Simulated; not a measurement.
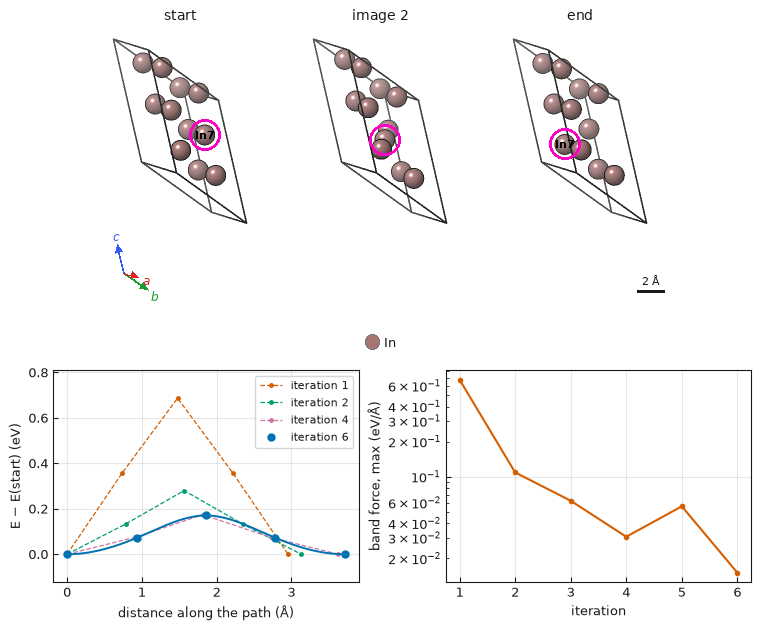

A nudged-elastic-band calculation for a defect cell of composition In with an In vacancy (11 atoms in the cell). Images are numbered from 0 (start) to 4 (end). The plot follows the band through its iterations. Style: spheres-only. Shown: the simulation cell (origin moved), slightly off an axis. The moving atom is ringed, with any periodic copies.

Level of theory: DFT, PAW plane waves, PBE. Settings: plane-wave cutoff 420 eV; k-point mesh 3 × 3 × 2; Fermi-Dirac smearing 0.05 eV; 3 movable images; climbing image; force threshold 0.05 eV/Å; iteration limit 40.

Q: Did the band converge, and can the barrier be trusted?

A: The run is converged, with reservations. The band converged in 6 iterations. The largest component of the band force went from 0.68 to 0.015 eV/Å. The climbing image converged on the top of the path. Its curvatures weren't checked. The first iteration put the highest image at 0.687 eV. The barrier is about 0.171 eV in both directions, with image 2 at the top; the ends have the same energy.

Limits of the set-up: the periodic images lie only 6.7 Å apart, so the values are limited by the cell's size.

Cost: 3.8 min on 4 threads of Arm Neoverse V1, on a shared host, peak memory 1.5 GiB.
